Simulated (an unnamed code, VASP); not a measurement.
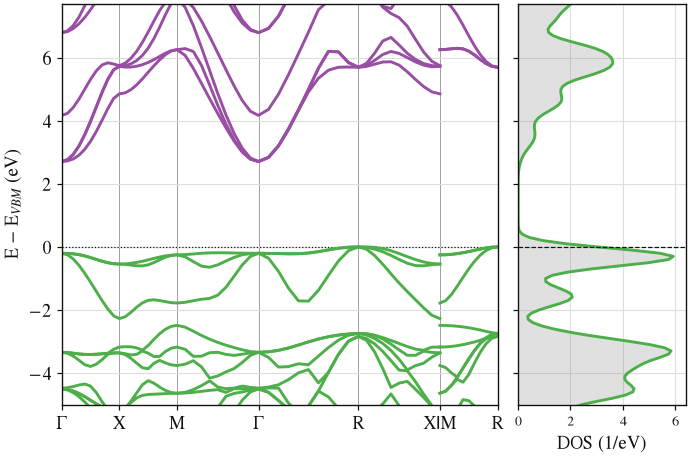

Band structure and density of states. Energies are counted from the top of the valence band. The DOS curve is built from the levels of the k mesh with Gaussians 0.55 eV wide, which also blur the band edges; ripples of that width can come from the mesh.

**Which system does the plot belong to?**
A. Si₃N₄, space group P-43m, 7 atoms in the cell (cubic a = 4.131 Å); PBE
B. zincblende AlAs, space group F-43m (No. 216), 2 atoms in the primitive cell (cubic a = 5.677 Å); LDA
C. GaSe, space group P6_3/mmc, 8 atoms in the cell (a = 3.742 Å, c = 15.919 Å (hexagonal axes)); revPBE

A. The material is gapped. The gap along this path is 2.71 eV and indirect, from the valence-band top at R to the conduction-band bottom at Γ; the smallest direct gap is 2.91 eV, at Γ. Three bands meet at the valence-band top at R: it is triply degenerate (spin aside). The top valence band spans 0.5 eV and the lowest conduction band 3.6 eV. A simple cubic lattice: the path Γ–X–M–Γ–R–X|M–R runs through the special points of its Brillouin zone.

unnamed code; PBE, unnamed-code NC, no spin polarisation, no spin-orbit coupling, 7×7×7 k mesh, 1240 eV cutoff, Fermi-Dirac smearing of 0.05 eV.

LDA, GGA and most meta-GGA functionals understate gaps. The usual form of Si3N4 is hexagonal (α or β).

Wall times: PBE band structure in the unnamed code (7 atoms), 13 s on 4 threads of Arm Neoverse V1. Each time covers all that its run computed. The hosts were shared with other jobs. The unnamed code was a development build.
